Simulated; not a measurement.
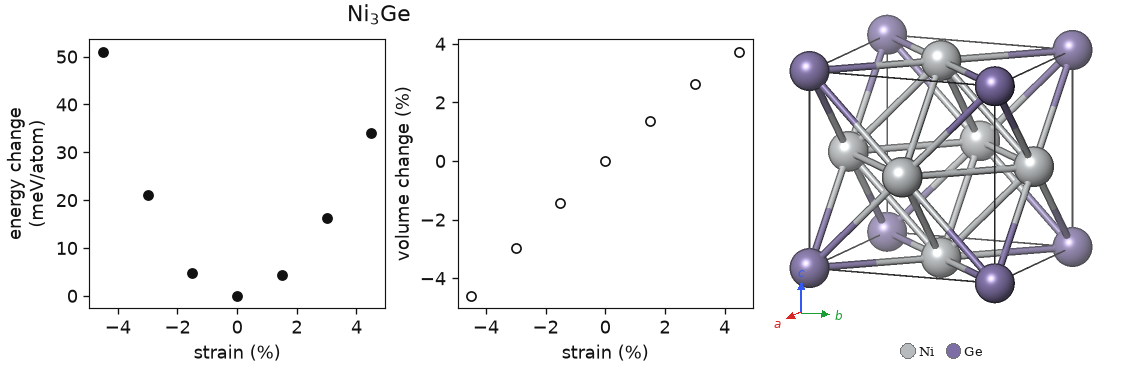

Caption: Energy change and volume change against strain for Ni₃Ge, space group Pm-3m (No. 221). The cell is drawn beside the plot.

The energy rises on both sides of the starting structure, which is therefore the lowest of these points. The energy change is 51.03 meV/atom at strain −4.5 % and 34.08 meV/atom at 4.5 %; the lowest computed point is at strain 0.0 % (0.00 meV/atom), and no other minimum shows. The volume change rises from −4.60 % at strain −4.5 % to 3.73 % at 4.5 %. The solid is metallic at every point.

Calculation: energy, stress and cell of a relaxed crystal along a series of strains, atoms and what the cell freedom names relaxed within the symmetry; plane waves with PAW datasets, Γ-centred k mesh; energies extrapolated to zero smearing. Level: r2SCAN, no spin polarisation.

- wave cutoff: 500 eV
- k mesh: 14×14×14
- occupations: Gaussian
- smearing width: 0.1 eV
- strain kind: biaxial in the ab plane
- cell freedom: length and tilt of c free

Cell as given: a = 3.533 Å, b = 3.533 Å, c = 3.533 Å, α = 90.00°, β = 90.00°, γ = 90.00°; 4 atoms.

Note: no spin polarisation, a magnetic state may lie lower.

Wall time of the runs with 4 atoms in the input: r2SCAN single point, 13 s; r2SCAN cell relaxation (6 runs), 2.5 to 4 min each. They ran on one thread of Intel Xeon 6975P-C (Granite Rapids). Each time covers all that its run computed. The hosts were shared, and the program was a development build.
